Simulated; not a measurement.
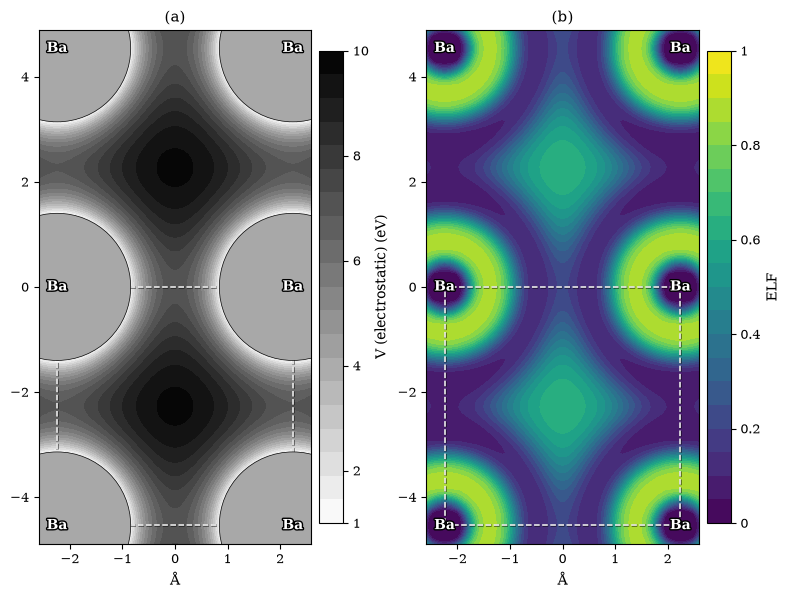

Figure 1: Ba. (a) electrostatic potential (local pseudopotential plus Hartree) felt by an electron; (b) ELF on the (100) plane of the conventional cell. Grey discs cover the atomic cores in the potential map.

Space group C2/m; a structure from a database of computed crystals, not necessarily the ambient phase; changed on purpose from its base cell (engineering shear strain xz -0.2200, engineering shear strain yz -0.2200).

Level of theory: DFT PBE, scalar-relativistic, plane waves, PAW.

Core electrons are frozen (PAW), and the valence fields are smoothed inside the atomic spheres.

What does the map show?

Answer.
- The section cuts through Ba sites.
- Ba–Ba (4.49 Å): the ELF is about 0.20 at the midpoint; no shared electron pair shows on this line.
- Ba–Ba (4.54 Å): the ELF is about 0.10 at the midpoint; no shared electron pair shows on this line.
- The features right at Ba lie inside the PAW spheres, where the map follows smoothed inner orbitals and isn't to be read closely.
- Outside the cores the potential energy rises away from the atoms and is highest about 3.2 Å from the nearest atoms; its zero is arbitrary.

Does the calculation give a band gap?

Answer. It has no gap at the Fermi level at this level of theory.

Run time: the PBE single point behind this needed 21 s of wall time on one thread of AMD EPYC 7R43 (Zen 3), with a peak memory of 0.65 GiB. The command was `dft run input.yaml --threads 1 --pin off --max-ram 2048MiB --backend cpu --events-out ev --progress --plain --runs-dir out`. The host was shared, and the program was a development build.
